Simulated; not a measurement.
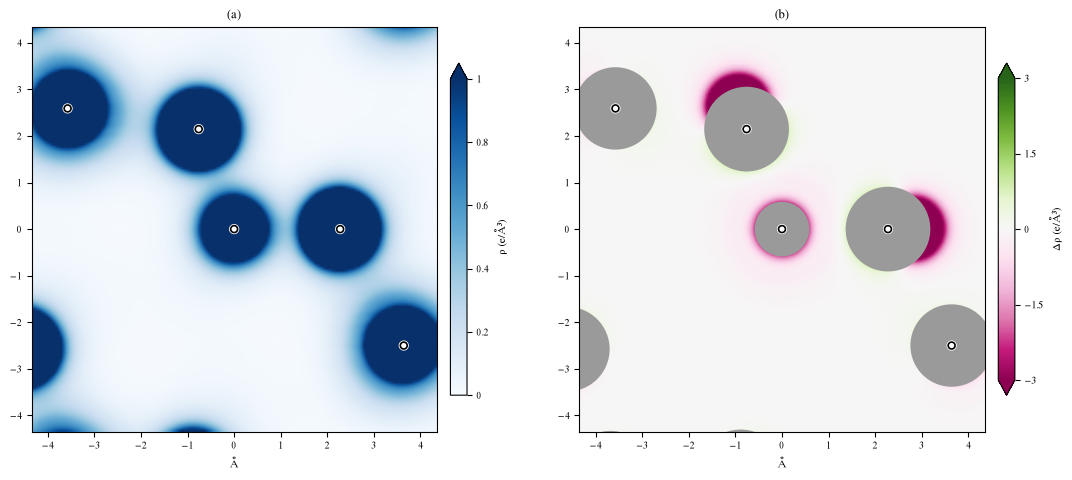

A point defect in CdTe, in a 54-site supercell (relaxed): (a) valence pseudo-density and (b) its difference from the perfect crystal, on a plane through the defect site (centre) and two of its neighbours; periodic copies of the defect may show near the edges. Circles mark nuclei; grey discs cover the cores in (b).

Host space group F-43m; k mesh 1×1×1 (Γ alone, too coarse to place levels well against the band edges), Gaussian smearing of 0.05 eV; spin-polarised. The defect started at one place with small seeded moments; other sites and spin states weren't tried.

Method: DFT PBE, scalar-relativistic, plane waves, PAW.

Which defect is it: O on a tellurium site, a cadmium vacancy or interstitial H?

Answer. O on a tellurium site: the site holds an atom whose density differs from that of its host twins. Counted by group, the number of valence electrons is unchanged (the map also holds any semicore shells that the PAW files keep).

Timing: 3 timed runs behind this (inputs of 54 atoms) took 16 s to 2.6 min of wall time each, on 8 threads of Arm Neoverse V1. Launch command: `dft run input.yaml --threads 8 --pin off --max-ram 16384MiB --backend cpu --events-out ev --progress --plain --runs-dir out`. The machines were shared, and the program was a development build.
